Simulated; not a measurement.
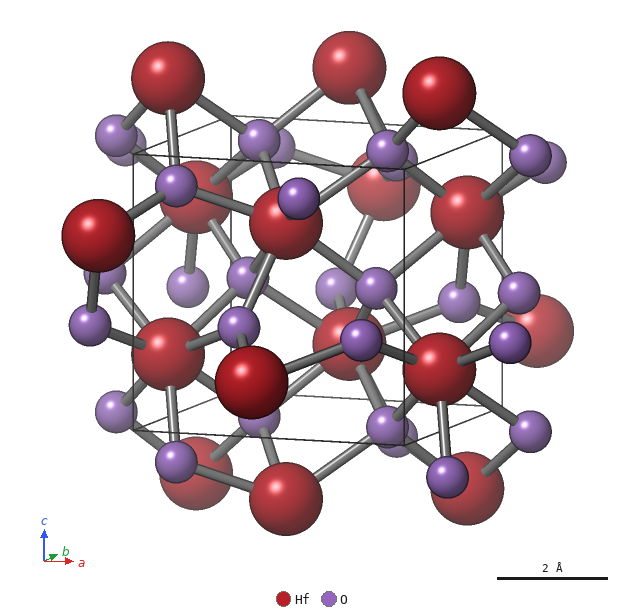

A ball-and-stick picture of a crystal structure, seen slightly off an axis. Thin lines show the conventional unit cell, with boundary atoms drawn in all their periodic places. Bonded neighbours in the next cells are drawn too.

HfO2, space group Pca2_1 (No. 29), a = 5.294 Å, b = 5.069 Å, c = 5.101 Å, α = 90.00°, β = 90.00°, γ = 90.00°. The cell started as a structure listed in the Materials Project. Earlier steps of the study, as a rule a relaxation of our own, may have changed the cell and positions, so they can lie some per cent off the listed ones. It was run through an electronic-structure code as a DFT input.

This one geometry was computed with an electronic-structure code (DFT, plane waves, PAW) at four levels of theory: PBE with spin-orbit coupling, PBE, PBEsol and r2SCAN.

Q: Which level gives the highest pressure at this volume, and what does that say about its equilibrium volume?

A: Highest: PBE with spin-orbit coupling (-0.2 GPa) and PBE (0.0 GPa), which points to the largest equilibrium volume. Lowest, with the smallest volume: PBEsol (-7.5 GPa). Levels within 0.5 GPa of each other can't be told apart.

Q: How does the band gap change with the level of theory?

A: PBEsol: a gap of 4.27 eV, indirect; PBE with spin-orbit coupling: a gap of 4.32 eV, indirect; PBE: a gap of 4.37 eV, indirect; r2SCAN: a gap of 4.88 eV, indirect.

Q: Collect the results in a table.

A:
| level | cutoff (eV) | k-mesh of the run's cell | gap (eV) | pressure (GPa) |
| --- | --- | --- | --- | --- |
| PBE with spin-orbit coupling | 420 | 4×6×6 | 4.32 | -0.2 |
| PBE | 420 | 4×6×6 | 4.37 | 0.0 |
| PBEsol | 420 | 4×6×6 | 4.27 | -7.5 |
| r2SCAN | 500 | 4×6×6 | 4.88 | -5.7 |

Gaps are taken on the k-mesh, the band path or extra points of each run.

Wall time of the runs with 12 atoms in the input: PBEsol single point, 78 s; PBE single point, 81 s; r2SCAN single point, 2.2 min; PBE single point with spin-orbit coupling, 5.4 min. They ran on 4 threads of Intel Xeon at 2.7 GHz. Launch command: `dft run input.yaml --threads 4 --pin off --max-ram 10240MiB --backend cpu --events-out ev --progress --plain --runs-dir out`. Each time covers all that its run computed. The hosts were shared, so the times are rough. The program was a development build.
